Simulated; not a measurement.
## Electronic structure of TlF in real space

Input file:

```
crystal:
  lattice:
    - [0.0, 2.7475, 3.04]
    - [2.59, 0.0, 3.04]
    - [2.59, 2.7475, 0.0]
  atoms:
    - { symbol: Tl, position: [0.0682438581, -0.0682438581, 0.0682438581] }
    - { symbol: F, position: [0.5, 0.5, 0.5] }
basis:
  ecutwfc: 420
kpoints:
  mp_grid: { grid: [8, 8, 8] }
hamiltonian:
  xc: pbesol
scf:
  occupations: { method: gaussian, width: 0.02 }
output:
  forces: true
  stress: true
  eigenvalues: true
  write_density: true
  write_potential: true
  elf: true
  volumetric_format: npy
```

Launched as:

```sh
dft run input.yaml --threads 1 --pin off --max-ram 1331MiB --backend cpu --events-out ev --progress --plain --runs-dir out
```

Below, planes, directions and counts refer to the conventional cell (a = 5.18 Å, b = 6.08 Å, c = 5.50 Å, α = 90.00°, β = 90.00°, γ = 90.00°).

Space group Fmm2; changed on purpose from its base cell (one atom moved); not relaxed (largest force 0.4 eV/Å); computed pressure about 2 GPa in this cell.

Level of theory: DFT PBEsol, scalar-relativistic, plane waves, PAW.

Core electrons are frozen (PAW), and the valence fields are smoothed inside the atomic spheres.

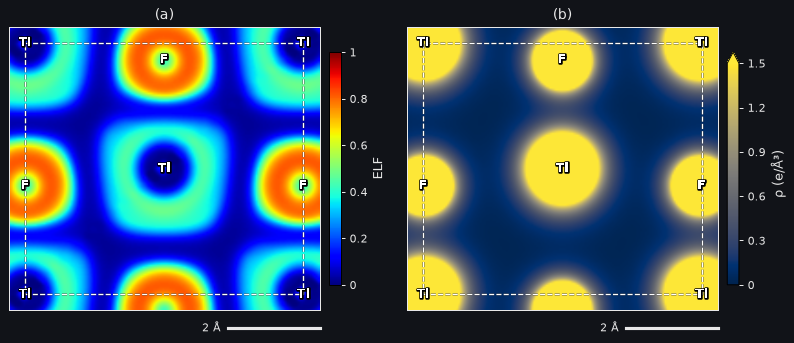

Figure 1. (a) ELF; (b) valence electron density on the (100) plane of the conventional cell.

> What do the fields say about this system?

- The section cuts through Tl and F sites.
- Tl–F (2.37 Å): ρ is about 0.38 e/Å³ halfway; the ELF is about 0.15 at the midpoint: no localised pair shows between them.
- Between the atoms the lowest density in this plane is 0.03 e/Å³.
- The ELF also peaks beside F, away from the bonds: lone-pair regions.

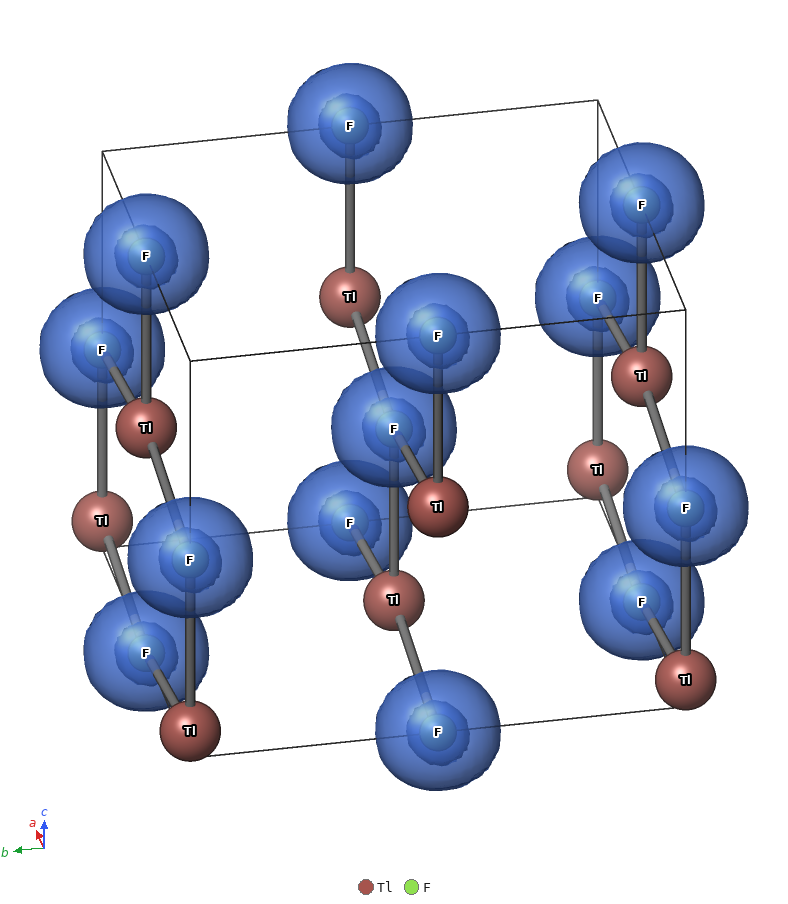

Figure 2. Isosurface of the ELF at 0.75 (blue), seen at an oblique angle. Core shells and regions of very low density are left out. Sticks mark near contacts.

> Where are the electrons localised?

The surface consists of four regions wrapped around F (the valence shell of each), counted in one cell of 8 atoms. Regions shared between cells count once.


 Tl–F (2.62 Å): the ELF is about 0.10 at the midpoint; no shared electron pair shows on this line.

> Does the calculation give a band gap?

It is gapped, with a Kohn–Sham gap of 2.0 eV on the k-point mesh (the band edges may lie off the mesh, which would make the gap smaller).

Run time: the PBEsol single point behind this (2 atoms in its input) took 13 s of wall time on one thread (processor not recorded). The program was a development build.
